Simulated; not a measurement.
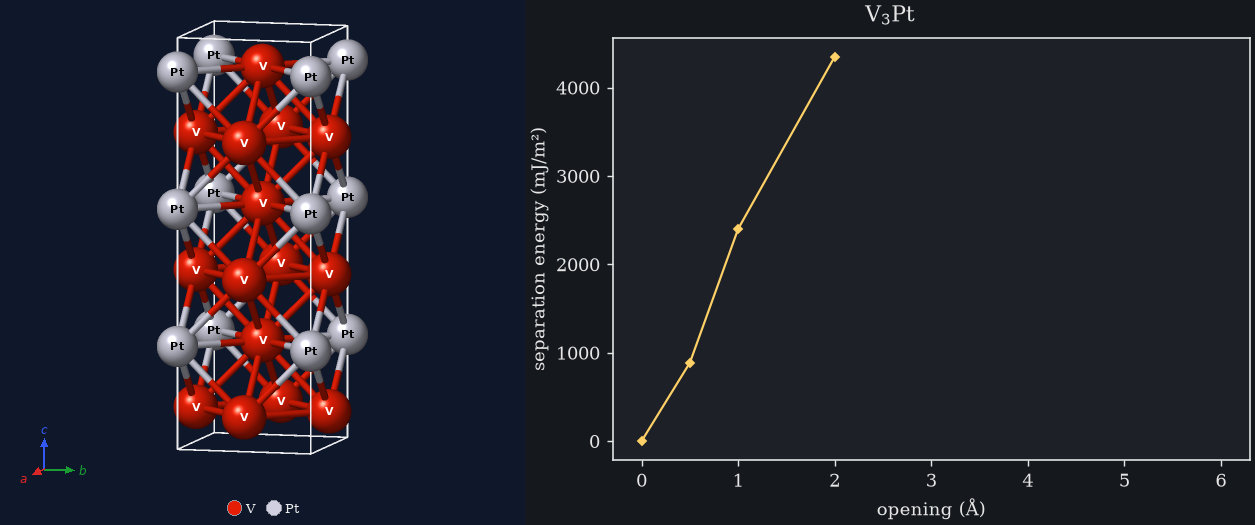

The figure shows the separation energy against opening for V₃Pt, space group Pm-3m (No. 221). The cell is drawn beside the plot.

Starting cell:
```yaml
crystal:
  lattice:
    - [0.00000, -3.83004, 0.00000]
    - [0.00000, 0.00000, -3.83004]
    - [11.49012, 0.00000, 0.00000]
  atoms:
    - { symbol: V, position: [0.50000, 0.50000, 0.24998] }
    - { symbol: V, position: [0.50000, 0.50000, 0.58332] }
    - { symbol: V, position: [0.50000, 0.50000, 0.91665] }
    - { symbol: V, position: [0.00000, 0.50000, 0.08332] }
    - { symbol: V, position: [0.00000, 0.50000, 0.41665] }
    - { symbol: V, position: [0.00000, 0.50000, 0.74998] }
    - { symbol: V, position: [0.50000, 0.00000, 0.08332] }
    - { symbol: V, position: [0.50000, 0.00000, 0.41665] }
    - { symbol: V, position: [0.50000, 0.00000, 0.74998] }
    - { symbol: Pt, position: [0.00000, 0.00000, 0.24998] }
    - { symbol: Pt, position: [0.00000, 0.00000, 0.58332] }
    - { symbol: Pt, position: [0.00000, 0.00000, 0.91665] }
```

Computed with an electronic-structure code: rigid opening of a crystal across a plane by lengthening cell vector c along the normal, one cut a cell, unrelaxed, by plane-wave density functional theory with PAW datasets, free energies less that of the undisturbed cell; scalar-relativistic. Level: PBE, no spin polarisation.

```csv
setting,value
wave cutoff,420 eV
k mesh,12×12×4
occupations,Gaussian
smearing width,0.15 eV
k shift,"(0, 0, 0) (mesh steps)"
start,relaxed
height of the cut,0 (fraction of cell vector c)
```

The points at opening 3.0 Å and 6.0 Å are left out of the plot. What values does the calculation give there?

| opening (Å) | separation energy (mJ/m²) |
| --- | --- |
| 3.0 | 4991.0 |
| 6.0 | 5168.3 |

Cost: 6 of the runs behind this (PBE single point; inputs of 12 atoms) needed 56 s to 3.3 min of wall time each (median 1.8 min), on 2 threads of Arm Neoverse V1. Launch command: `dft run input.yaml --threads 2 --pin off --max-ram 5120MiB --backend cpu --events-out ev --progress --plain --runs-dir out`. The hosts were shared, and the program was a development build.
